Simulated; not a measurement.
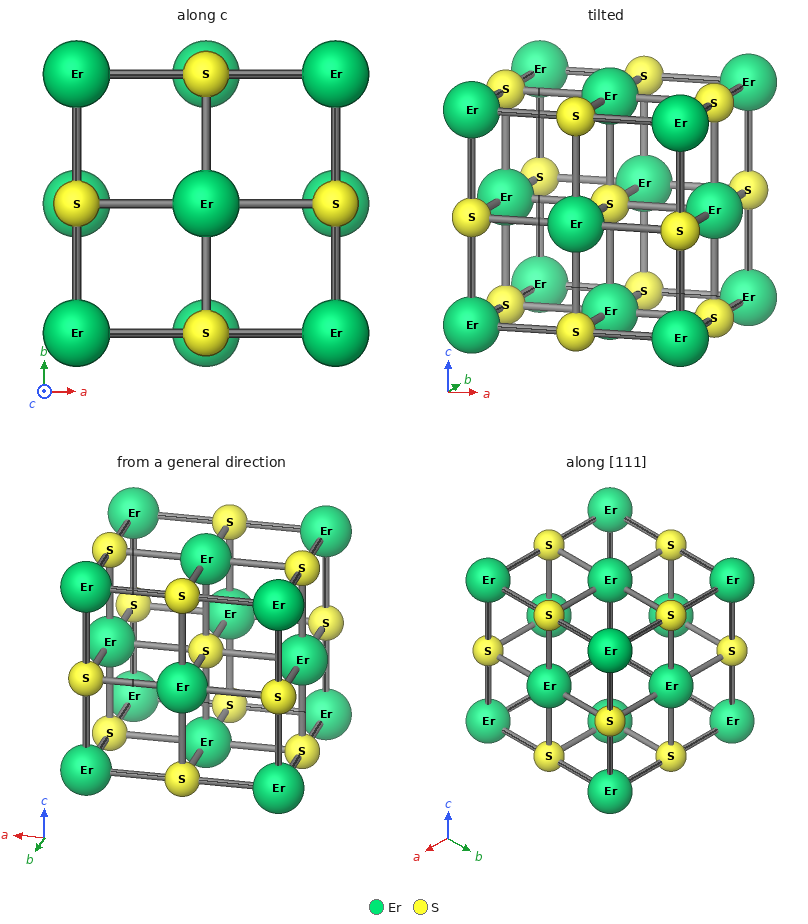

This ball-and-stick model is shown along the c axis, slightly off an axis, from a general direction and along [111]. The edges of the conventional unit cell are marked.

Edges and angles: a = 5.437 Å, b = 5.437 Å, c = 5.437 Å, α = 90.00°, β = 90.00°, γ = 90.00°.

Contacts drawn as bonds: Er–S up to 3.43 Å (cut-off distances).

> Determine the stoichiometry.

ErS. The cell holds 4 Er, 4 S, counting shared atoms by their share.

> To which lattice type does it belong?

Face-centred cubic.

> Which space group does it belong to?

Fm-3m (No. 225), with Er on 4a and S on 4b.

> To which structure type does it belong?

Rock salt (NaCl type).

> To which atoms is each S bonded?

Each S has six Er in an octahedral arrangement at about 2.7 Å.

> How far does the bonding extend?

The bonds build a three-dimensional framework.

Provenance: a structure listed in the Materials Project. Earlier steps of the study may have refined or changed the cell and positions. It was set up as input for a calculation with the program.

Timing: the run behind this (2 atoms in its input) was stopped at its time limit after 25 s of wall time on one thread (processor not recorded). Launch command: `dft run input.yaml --threads 1 --pin off --max-ram 3072MiB --backend cpu --events-out ev --progress --plain --runs-dir out`. The program was a development build.
